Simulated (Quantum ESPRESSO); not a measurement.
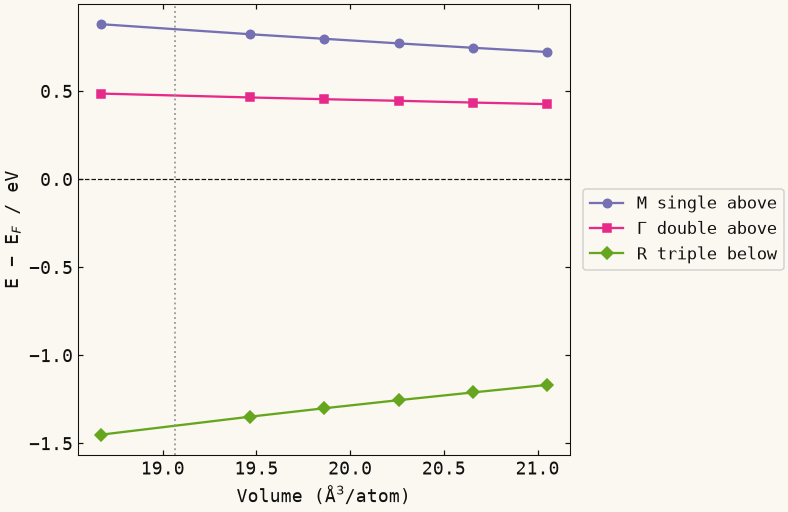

Levels at named k points against volume, from the Fermi level of each run. Each is named by its point, its degeneracy (spin aside) and its side of the Fermi level at the middle volume, where it is the nearest level on that side. One run is left out (dotted line).

System: CsCl-type ScAg, space group Pm-3m, 2 atoms in the cell. The cell is scaled at fixed shape and fractional positions; at the middle volume, cubic a = 3.412 Å. Quantum ESPRESSO 7.5; PBE, SSSP 1.3 efficiency PBE, no spin polarisation, no spin-orbit coupling, 8×8×8 k mesh, 816 eV cutoff, Fermi-Dirac smearing of 0.05 eV.

| volume | M single above (eV) | Γ double above (eV) | R triple below (eV) |
| --- | --- | --- | --- |
| 18.67 Å³/atom | 0.88 | 0.48 | −1.45 |
| 19.46 Å³/atom | 0.82 | 0.46 | −1.35 |
| 19.86 Å³/atom | 0.80 | 0.45 | −1.30 |
| 20.26 Å³/atom | 0.77 | 0.44 | −1.26 |
| 20.66 Å³/atom | 0.74 | 0.43 | −1.21 |
| 21.05 Å³/atom | 0.72 | 0.42 | −1.17 |

Question: Estimate the levels at 19.07 Å³/atom.

Answer: Fits against the logarithm of the volume give +0.85 eV for M single above, +0.47 eV for Γ double above and −1.40 eV for R triple below. The run gives +0.85, +0.47 and −1.40 eV; the largest miss is under 0.01 eV.

The Fermi level is that of this mesh and smearing. The pressure runs from 8 to −3 GPa along the series.

Cost: 7 timed runs behind this (PBE single point; inputs of 2 atoms) took 14 to 25 s of wall time each (median 16 s), on one thread of Arm Neoverse V1. Launch command of the longest: `OMP_NUM_THREADS=1 pw.x -in pw.in > pw.out`. The hosts were shared with other jobs.
